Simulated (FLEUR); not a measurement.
## Energy of BeSe along an even scaling of the cell

System: BeSe (F-43m, 2 atoms in the cell).
Method: Kohn-Sham DFT of a periodic cell, LDA, all-electron, no spin polarisation (FLEUR MaX-R8.1 (later development tree)).

The 5 runs differ only in the geometry, by an even scaling of the cell at fixed fractional positions. The structure derives from an entry of the Crystallography Open Database.

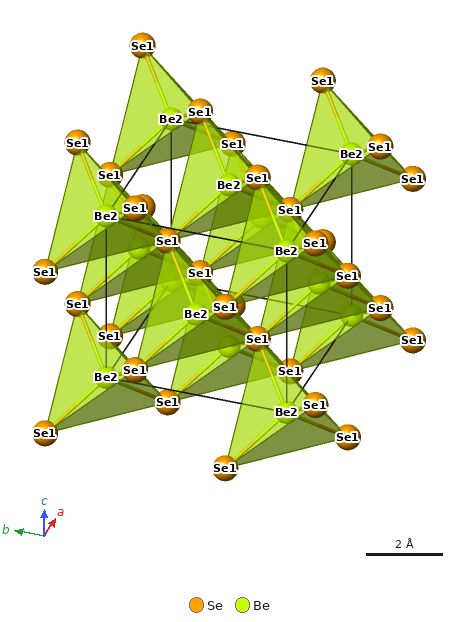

Figure 1. The structure of run 3 (polyhedral view of the cell 4 times as large as that of the calculation, set on its symmetry axes, seen at an oblique angle; polyhedra are completed across the faces of the cell; atoms are numbered from 1 in the order of the input). An atom can appear more than once, as a periodic image.

## Input of run 3
```
<?xml version="1.0" encoding="UTF-8" standalone="no"?>
<fleurInput fleurInputVersion="0.39">
   <comment>
      BeSe                                                                                                
   </comment>
   <calculationSetup>
      <cutoffs Kmax="4.64" Gmax="14.4" GmaxXC="14.4" numbands="0"/>
      <scfLoop itmax="60" minDistance="0.00001" maxIterBroyd="15" imix="Anderson" alpha="0.05" precondParam="0.0" spinf="2.0" sdNocoIR="T"/>
      <coreElectrons ctail="T" frcor="F" kcrel="0" coretail_lmax="0"/>
      <xcFunctional name="vwn" relativisticCorrections="F"/>
      <magnetism jspins="1"/>
      <soc l_soc="F" theta="0.0" phi="0.0" spav="F"/>
      <expertModes spex="0" secvar="F"/>
      <geometryOptimization l_f="F" forcealpha="1.0" forcemix="BFGS" epsdisp="0.00001" epsforce="0.00001"/>
      <ldaU l_linMix="F" mixParam="0.05" spinf="1.0"/>
   </calculationSetup>
   <cell>
      <bzIntegration valenceElectrons="20.0" mode="hist" fermiSmearingEnergy="0.00183747">
         <kPointListSelection listName="default-1"/>
         <!-- k-points included here -->
         <xi:include xmlns:xi="http://www.w3.org/2001/XInclude" href="kpts.xml"> </xi:include>
      </bzIntegration>
      <!-- symmetry operations included here -->
      <xi:include xmlns:xi="http://www.w3.org/2001/XInclude" href="sym.xml"> </xi:include>
      <bulkLattice scale="1.0000000000">
         <bravaisMatrix>
            <row-1>    0.0000000000000000     4.7904557258610003     4.7904557258610003</row-1>
            <row-2>    4.7904557258610003     0.0000000000000000     4.7904557258610003</row-2>
            <row-3>    4.7904557258610003     4.7904557258610003     0.0000000000000000</row-3>
         </bravaisMatrix>
      </bulkLattice>
   </cell>
   <atomSpecies>
      <species name="Selenium (Se)" element="Se" atomicNumber="34">
         <mtSphere radius="2.11" gridPoints="721" logIncrement="0.017"/>
         <atomicCutoffs lmax="9" lnonsphr="9"/>
         <electronConfig flipSpins="F">
            <coreConfig>(1s1/2) (2s1/2) (2p1/2) (2p3/2) (3s1/2) (3p1/2) (3p3/2)</coreConfig>
            <valenceConfig>(3d3/2) (3d5/2) (4s1/2) (4p1/2) (4p3/2)</valenceConfig>
            <stateOccupation state="(4p1/2)" spinUp="0.666667" spinDown="0.666667"/>
            <stateOccupation state="(4p3/2)" spinUp="1.333333" spinDown="1.333333"/>
         </electronConfig>
         <energyParameters s="4" p="4" d="4" f="4"/>
         <lo type="SCLO" l="2" n="3" eDeriv="0"/>
         <lo type="SCLO" l="0" n="4" eDeriv="2"/>
         <lo type="SCLO" l="1" n="4" eDeriv="2"/>
         <lo type="SCLO" l="3" n="4" eDeriv="2"/>
      </species>
      <species name="Beryllium (Be)" element="Be" atomicNumber="4">
         <mtSphere radius="1.61" gridPoints="553" logIncrement="0.018"/>
         <atomicCutoffs lmax="8" lnonsphr="8"/>
         <electronConfig flipSpins="F">
            <coreConfig></coreConfig>
            <valenceConfig>(1s1/2) (2s1/2)</valenceConfig>
         </electronConfig>
         <energyParameters s="2" p="2" d="3" f="4"/>
         <lo type="SCLO" l="0" n="1" eDeriv="0"/>
         <lo type="SCLO" l="1" n="2" eDeriv="2"/>
         <lo type="SCLO" l="2" n="3" eDeriv="2"/>
      </species>
   </atomSpecies>
   <atomGroups>
      <atomGroup species="Selenium (Se)">
         <relPos label="                   1">-1.000/4.000 -1.000/4.000 -1.000/4.000</relPos>
         <force calculate="T" relaxXYZ="TTT"/>
      </atomGroup>
      <atomGroup species="Beryllium (Be)">
         <relPos label="                   2">.0000000000 .0000000000 .0000000000</relPos>
         <force calculate="T" relaxXYZ="TTT"/>
      </atomGroup>
   </atomGroups>
   <output dos="F" band="F" slice="F">
      <checks vchk="F" cdinf="F"/>
      <bandDOS minEnergy="-.5*Htr" maxEnergy="0.5*Htr" sigma="0.015" storeEVData="T"/>
      <vacuumDOS vacdos="F" integ="F" star="F" nstars="0" locx1="0.0" locy1="0.0" locx2="0.0" locy2="0.0" nstm="0" tworkf="0.0"/>
      <unfoldingBand unfoldBand="F" supercellX="1" supercellY="1" supercellZ="1"/>
      <plotting iplot="0" polar="F">
         <plot TwoD="T" vec1="  1.0  0.0  0.0" vec2="  0.0  1.0  0.0" vec3="  0.0  0.0  1.0" zero="  0.0  0.0  0.0" file="plot"/>
      </plotting>
      <chargeDensitySlicing numkpt="0" minEigenval="0.0" maxEigenval="0.0" nnne="0" pallst="F"/>
      <specialOutput eonly="F"/>
      <moessbauerParams electricFieldGradient="T" isomerShift="T" coreHyperfine="T" valenceHyperfine="T"/>
      <magneticCircularDichroism mcd="F" energyLo="-10.0" energyUp="0.0"/>
   </output>
  <!-- We include the file relax.xml here to enable relaxations (see documentation) -->
  <xi:include xmlns:xi="http://www.w3.org/2001/XInclude" href="relax.xml"> <xi:fallback/> </xi:include>
</fleurInput>
```

Command:
```bash
inpgen -f crystal.txt -profile fastHighL; fleur_MPI
```

Run 4 has the same physical settings and fractional positions; its lattice vectors (Å) are:
```
   0.000000    2.568359    2.568359
   2.568359    0.000000    2.568359
   2.568359    2.568359    0.000000
```

## Results, with one run withheld

| run | volume per atom (Å³) | free energy per atom, from the lowest run given (meV) | gap on the mesh (eV) |
| --- | --- | --- | --- |
| 1 | 15.313 | 20.52 | 2.34 |
| 2 | 15.639 | 9.54 | 2.38 |
| 3 | 16.290 | 0.00 | 2.47 |
| 4 | 16.942 | ? | ? |
| 5 | 17.268 | 11.18 | 2.59 |

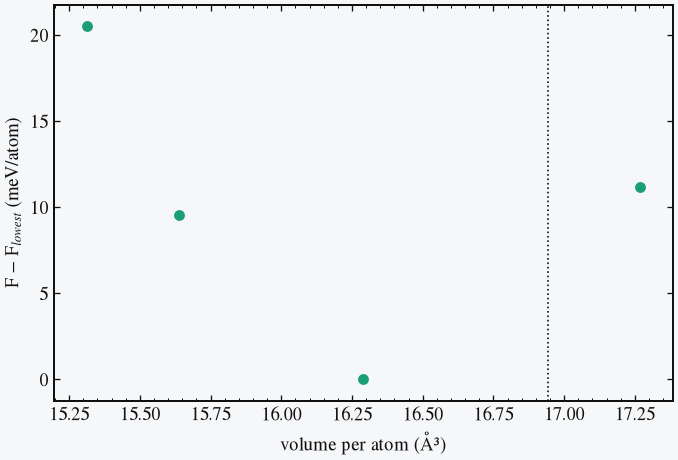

Figure 2. Free energy per atom of the runs given; the dotted line marks run 4.

Fit the runs given and predict run 4.

A quadratic polynomial in V^(−2/3) (the Birch–Murnaghan form), fitted to the 4 runs given, misses them by under 0.01 meV per atom. With x = V^(−2/3) − 0.15684 Å⁻², it reads F = 1.2158 + 1484.2 x + 4.0189e+05 x² (meV per atom). At run 4 it gives 4.48 meV per atom, and the run itself gives 4.51. The fit has its minimum at 16.388 Å³ per atom, where V d²F/dV² gives 83.9 GPa: the bulk modulus at this level, since symmetry fixes the shape and the positions. The gap on the mesh goes, without turning, from 2.34 eV in run 1 to 2.59 eV in run 5; run 4 has 2.55 eV. These are gaps of this functional on this mesh, which can miss the band edges; they aren't the measured gap.

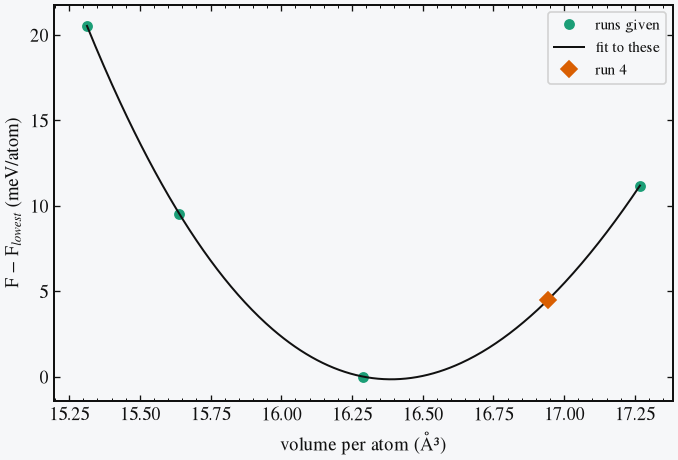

Figure 3. The fit and the withheld run.

## End of the output (run 4)
```
[...]

 Iteration:     6   Distance:       0.05747087 me/bohr^3
Nuclear radius smaller than smallest radial mesh point for atom type 2 -- skipping its core isomer shift
Nuclear radius smaller than smallest radial mesh point for atom type 2 -- skipping its isomer shift

 Iteration:     7   Distance:       0.06133344 me/bohr^3
Nuclear radius smaller than smallest radial mesh point for atom type 2 -- skipping its core isomer shift
Nuclear radius smaller than smallest radial mesh point for atom type 2 -- skipping its isomer shift

 Iteration:     8   Distance:       0.00613938 me/bohr^3
Nuclear radius smaller than smallest radial mesh point for atom type 2 -- skipping its core isomer shift
Nuclear radius smaller than smallest radial mesh point for atom type 2 -- skipping its isomer shift

 Iteration:     9   Distance:       0.00254028 me/bohr^3
Nuclear radius smaller than smallest radial mesh point for atom type 2 -- skipping its core isomer shift
Nuclear radius smaller than smallest radial mesh point for atom type 2 -- skipping its isomer shift

 Iteration:    10   Distance:       0.00234135 me/bohr^3
Nuclear radius smaller than smallest radial mesh point for atom type 2 -- skipping its core isomer shift
Nuclear radius smaller than smallest radial mesh point for atom type 2 -- skipping its isomer shift

 Iteration:    11   Distance:       0.00006662 me/bohr^3
Nuclear radius smaller than smallest radial mesh point for atom type 2 -- skipping its core isomer shift
Nuclear radius smaller than smallest radial mesh point for atom type 2 -- skipping its isomer shift

 Iteration:    12   Distance:       0.00003981 me/bohr^3
Nuclear radius smaller than smallest radial mesh point for atom type 2 -- skipping its core isomer shift
Nuclear radius smaller than smallest radial mesh point for atom type 2 -- skipping its isomer shift

 Iteration:    13   Distance:       0.00000182 me/bohr^3

 ********************************************************************
 Run finished successfully
 Stop message:
   all done
 ********************************************************************
```

Run times: 5 timed runs behind this (LDA equation of state; inputs of 2 atoms) took 79 to 95 s of wall time each (median 91 s), on one thread of Intel Xeon at 2.5 GHz (Skylake/Cascade Lake). The hosts were shared with other jobs, which can slow a run.
